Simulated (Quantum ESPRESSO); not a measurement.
# AgAu (R-3m) in Quantum ESPRESSO: reference runs

How does AgAu come out in PBEsol? The cell is run as given and disturbed.

All numbers are computed with Quantum ESPRESSO 7.5; they aren't measurements. Logs are shortened: lines on timing, memory, paths and dates and some standing lists are left out, and cuts for length are marked.

**1. Starting point**

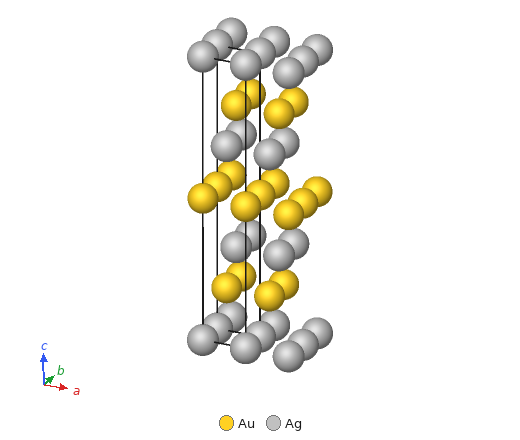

The structure, seen slightly off an axis (gold amber, silver light grey).

The cell comes from a database or a generator and needn't be the stable form of this composition.

**2. Single point, PBEsol**

pw.in

```
&CONTROL
  calculation = 'scf'
  prefix = 'pwscf'
  outdir = './tmp'
  pseudo_dir = './pseudo'
  tprnfor = .true.
  tstress = .true.
  disk_io = 'low'
/
&SYSTEM
  ibrav = 0
  celldm(1) = 8
  nat = 2
  ntyp = 2
  ecutwfc = 56
  ecutrho = 448
  nbnd = 22
  occupations = 'smearing'
  smearing = 'fd'
  degauss = 0.00367493
/
&ELECTRONS
  conv_thr = 4d-10
  electron_maxstep = 120
  mixing_beta = 0.5
/
ATOMIC_SPECIES
Au   196.9666 au_pbesol_v1.uspp.F.UPF
Ag   107.8682 ag_pbesol_v1.4.uspp.F.UPF
CELL_PARAMETERS alat
  0.3443052339246   0.1987847194808   1.1174520039864
 -0.3443052339246   0.1987847194808   1.1174520039864
  0.0000000000000  -0.3975694389853   1.1174520039864
ATOMIC_POSITIONS crystal
Au     0.5000000000    0.5000000000    0.5000000000
Ag     0.0000000000    0.0000000000    0.0000000000
K_POINTS automatic
11 11 11 0 0 0
```

pp_density.in

```
&INPUTPP
  prefix = 'pwscf'
  outdir = './tmp'
  filplot = 'density.dat'
  plot_num = 0
/
&PLOT
  nfile = 1
  filepp(1) = 'density.dat'
  iflag = 3
  output_format = 6
  fileout = 'density.cube'
/
```

pp_potential.in

```
&INPUTPP
  prefix = 'pwscf'
  outdir = './tmp'
  filplot = 'potential.dat'
  plot_num = 11
/
&PLOT
  nfile = 1
  filepp(1) = 'potential.dat'
  iflag = 3
  output_format = 6
  fileout = 'potential.cube'
/
```

Potentials or basis: GBRV 1.5 PBEsol.

Started as:

```
$ OMP_NUM_THREADS=1 mpirun -n 2 pw.x -nk 2 -in pw.in > pw.out
$ OMP_NUM_THREADS=1 mpirun -n 1 pp.x -in pp_density.in > pp_density.out
$ OMP_NUM_THREADS=1 mpirun -n 1 pp.x -in pp_potential.in > pp_potential.out
```

pw.out:

```text
This program is part of the open-source Quantum ESPRESSO suite
     for quantum simulation of materials; please cite
         "P. Giannozzi et al., J. Phys.:Condens. Matter 21 395502 (2009);
         "P. Giannozzi et al., J. Phys.:Condens. Matter 29 465901 (2017);
         "P. Giannozzi et al., J. Chem. Phys. 152 154105 (2020);
     in publications or presentations arising from this work. More details at

     Message from routine setup:
     using ibrav=0 with symmetry is DISCOURAGED, use correct ibrav instead

     K-points division:     npool     =       2
     Subspace diagonalization in iterative solution of the eigenvalue problem:
     a serial algorithm will be used

     G-vector sticks info
     --------------------
     sticks:   dense  smooth     PW     G-vecs:    dense   smooth      PW
     Sum        1783     895    299                37585    13267    2587

     Using Slab Decomposition

     bravais-lattice index     =            0
     lattice parameter (alat)  =       8.0000  a.u.
     unit-cell volume          =     234.9507 (a.u.)^3
     number of atoms/cell      =            2
     number of atomic types    =            2
     number of electrons       =        30.00
     number of Kohn-Sham states=           22
     kinetic-energy cutoff     =      56.0000  Ry
     charge density cutoff     =     448.0000  Ry
     scf convergence threshold =      4.0E-10
     mixing beta               =       0.5000
     number of iterations used =            8  plain     mixing
     Exchange-correlation= SLA  PW   PSX  PSC
                           (   1   4  10   8   0   0   0)

     celldm(1)=   8.000000  celldm(2)=   0.000000  celldm(3)=   0.000000
     celldm(4)=   0.000000  celldm(5)=   0.000000  celldm(6)=   0.000000

     crystal axes: (cart. coord. in units of alat)
               a(1) = (   0.344305   0.198785   1.117452 )
               a(2) = (  -0.344305   0.198785   1.117452 )
               a(3) = (   0.000000  -0.397569   1.117452 )

     reciprocal axes: (cart. coord. in units 2 pi/alat)
               b(1) = (  1.452200  0.838428  0.298298 )
               b(2) = ( -1.452200  0.838428  0.298298 )
               b(3) = (  0.000000 -1.676856  0.298298 )

     PseudoPot. # 1 for Au read from file:
     au_pbesol_v1.uspp.F.UPF
     Pseudo is Ultrasoft + core correction, Zval = 11.0
     Generated by new atomic code, or converted to UPF format
     Using radial grid of  985 points,  7 beta functions with:
                l(1) =   0
                l(2) =   0
                l(3) =   1
                l(4) =   1
                l(5) =   2
                l(6) =   2
                l(7) =   3
     Q(r) pseudized with  6 coefficients,  rinner =    1.900   1.900   1.900
                                                       1.900   1.900   1.900
                                                       1.900

     PseudoPot. # 2 for Ag read from file:
     ag_pbesol_v1.4.uspp.F.UPF
     Pseudo is Ultrasoft + core correction, Zval = 19.0
     Generated by new atomic code, or converted to UPF format
     Using radial grid of  887 points,  6 beta functions with:
                l(1) =   0
                l(2) =   0
                l(3) =   1
                l(4) =   1
                l(5) =   2
                l(6) =   2
     Q(r) pseudized with  6 coefficients,  rinner =    1.300   1.300   1.300
                                                       1.300   1.300

     atomic species   valence    mass     pseudopotential
     Au               11.00   196.96660     Au( 1.00)
     Ag               19.00   107.86820     Ag( 1.00)

     12 Sym. Ops., with inversion, found

   Cartesian axes

     site n.     atom                  positions (alat units)
         1        Au     tau(   1) = (   0.0000000  -0.0000000   1.6761780  )
         2        Ag     tau(   2) = (   0.0000000   0.0000000   0.0000000  )

     number of k points=   146  Fermi-Dirac smearing, width (Ry)=  0.0037

     Number of k-points >= 100: set verbosity='high' to print them.

     Dense  grid:    37585 G-vectors     FFT dimensions: (  64,  64,  64)

     Smooth grid:    13267 G-vectors     FFT dimensions: (  45,  45,  45)

     Check: negative core charge=   -0.000002

     Initial potential from superposition of free atoms

     starting charge      29.4998, renormalised to      30.0000
     Starting wfcs are   22 randomized atomic wfcs

     Self-consistent Calculation

     iteration #  1     ecut=    56.00 Ry     beta= 0.50
     Davidson diagonalization with overlap
     ethr =  1.00E-02,  avg # of iterations =  5.2

     total energy              =    -410.00909301 Ry
     estimated scf accuracy    <       0.86024743 Ry

     iteration #  2     ecut=    56.00 Ry     beta= 0.50
     Davidson diagonalization with overlap
     ethr =  2.87E-03,  avg # of iterations =  2.0

     total energy              =    -410.26180722 Ry
     estimated scf accuracy    <       0.22136907 Ry

     iteration #  3     ecut=    56.00 Ry     beta= 0.50
     Davidson diagonalization with overlap
     ethr =  7.38E-04,  avg # of iterations =  2.1

     total energy              =    -410.30528878 Ry
     estimated scf accuracy    <       0.01789404 Ry

     iteration #  4     ecut=    56.00 Ry     beta= 0.50
     Davidson diagonalization with overlap
     ethr =  5.96E-05,  avg # of iterations =  2.7

     total energy              =    -410.30905208 Ry
     estimated scf accuracy    <       0.00122913 Ry

     iteration #  5     ecut=    56.00 Ry     beta= 0.50
     Davidson diagonalization with overlap
     ethr =  4.10E-06,  avg # of iterations =  4.5

     total energy              =    -410.30928693 Ry
     estimated scf accuracy    <       0.00018717 Ry

     iteration #  6     ecut=    56.00 Ry     beta= 0.50
     Davidson diagonalization with overlap
     ethr =  6.24E-07,  avg # of iterations =  2.1

     total energy              =    -410.30933350 Ry
     estimated scf accuracy    <       0.00000775 Ry

     iteration #  7     ecut=    56.00 Ry     beta= 0.50
     Davidson diagonalization with overlap
     ethr =  2.58E-08,  avg # of iterations =  2.4

     total energy              =    -410.30933507 Ry
     estimated scf accuracy    <       0.00000012 Ry

     iteration #  8     ecut=    56.00 Ry     beta= 0.50
     Davidson diagonalization with overlap
     ethr =  3.98E-10,  avg # of iterations =  3.8

     total energy              =    -410.30933515 Ry
     estimated scf accuracy    <       0.00000003 Ry

     iteration #  9     ecut=    56.00 Ry     beta= 0.50
     Davidson diagonalization with overlap
     ethr =  1.16E-10,  avg # of iterations =  2.0

     total energy              =    -410.30933516 Ry
     estimated scf accuracy    <          6.6E-10 Ry

     iteration # 10     ecut=    56.00 Ry     beta= 0.50
     Davidson diagonalization with overlap
     ethr =  2.20E-12,  avg # of iterations =  2.3

     End of self-consistent calculation

     Number of k-points >= 100: set verbosity='high' to print the bands.

     the Fermi energy is    15.8649 ev

!    total energy              =    -410.30933516 Ry
     estimated scf accuracy    <          3.1E-11 Ry
     smearing contrib. (-TS)   =      -0.00021583 Ry
     internal energy E=F+TS    =    -410.30911933 Ry

     The total energy is F=E-TS. E is the sum of the following terms:
     one-electron contribution =    -139.16880815 Ry
     hartree contribution      =      92.16845050 Ry
     xc contribution           =     -90.64678233 Ry
     ewald contribution        =    -272.66197935 Ry

     convergence has been achieved in  10 iterations

     Forces acting on atoms (cartesian axes, Ry/au):

     atom    1 type  1   force =     0.00000000    0.00000000    0.00000000
     atom    2 type  2   force =     0.00000000    0.00000000    0.00000000

     Total force =     0.000000     Total SCF correction =     0.000000

     Computing stress (Cartesian axis) and pressure

          total   stress  (Ry/bohr**3)                   (kbar)     P=      -50.83
  -0.00039303  -0.00000000   0.00000000          -57.82       -0.00        0.00
   0.00000000  -0.00039303  -0.00000000            0.00      -57.82       -0.00
  -0.00000000  -0.00000000  -0.00025062           -0.00       -0.00      -36.87

=------------------------------------------------------------------------------=
   JOB DONE.
=------------------------------------------------------------------------------=
```

Wall time 91 s (2 MPI ranks of Arm Neoverse V2, shared host); peak memory 0.44 GiB.

Results:

```yaml
Free_energy: -5582.5429 eV
Pressure: -5.1 GPa
Band_gap_on_the_k_mesh: none (metal or under the smearing width)
```

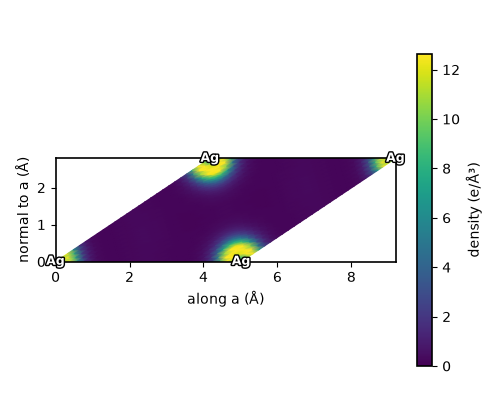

Electron density as the program wrote it (valence pseudo-density) in the ac plane at y = 0.000 (fractional), which holds Ag.

The run has no spin-orbit coupling, so splittings on Au are missing.

**3. Single point, PBEsol (atoms moved at random, drawn with an rms of 0.05 Å)**

pw.in

```
&CONTROL
  calculation = 'scf'
  prefix = 'pwscf'
  outdir = './tmp'
  pseudo_dir = './pseudo'
  tprnfor = .true.
  tstress = .true.
  disk_io = 'nowf'
/
&SYSTEM
  ibrav = 0
  nat = 2
  ntyp = 2
  ecutwfc = 56
  ecutrho = 448
  nbnd = 22
  occupations = 'smearing'
  smearing = 'fd'
  degauss = 0.00367493
/
&ELECTRONS
  conv_thr = 4d-10
  electron_maxstep = 120
  mixing_beta = 0.5
/
ATOMIC_SPECIES
Au   196.9666 au_pbesol_v1.uspp.F.UPF
Ag   107.8682 ag_pbesol_v1.4.uspp.F.UPF
CELL_PARAMETERS angstrom
   1.4575878671    0.8415387474    4.7306410783
  -1.4575878671    0.8415387474    4.7306410783
   0.0000000000   -1.6830774949    4.7306410783
ATOMIC_POSITIONS crystal
Au     0.4919410000    0.4940020000    0.5193420000
Ag     0.0008980000   -0.0058140000    0.0024260000
K_POINTS automatic
11 11 11 0 0 0
```

Potentials or basis: GBRV 1.5 PBEsol.

Started as:

```
$ OMP_NUM_THREADS=1 mpirun -n 2 pw.x -nk 2 -in pw.in > pw.out
```

Run time: 6.3 min. Hardware: 2 MPI ranks of Arm Neoverse V2, shared host; peak memory 0.74 GiB.

It converged, with:

- Free energy: -5582.5379 eV
- Pressure: -5.0 GPa
- Largest force: 0.230 eV/Å
- Band gap on the k mesh: none (metal or under the smearing width)

Forces in eV/Å, atoms in the order of the input:
```
Au   0.015  0.040 -0.226
Ag  -0.015 -0.040  0.226
```

Stress tensor (GPa, compression positive):
```
-5.68  0.01 -0.04
 0.01 -5.76 -0.05
-0.04 -0.05 -3.49
```

Levels at points of the mesh, in eV from the Fermi level:
```csv
k point,band 12,band 13,band 14,band 15,band 16,band 17,band 18,band 19
"(0.00, 0.00, 0.00)",-3.47,-3.46,-2.38,-2.38,-0.66,3.31,14.46,15.45
```

The run has no spin-orbit coupling, so splittings on Au are missing.
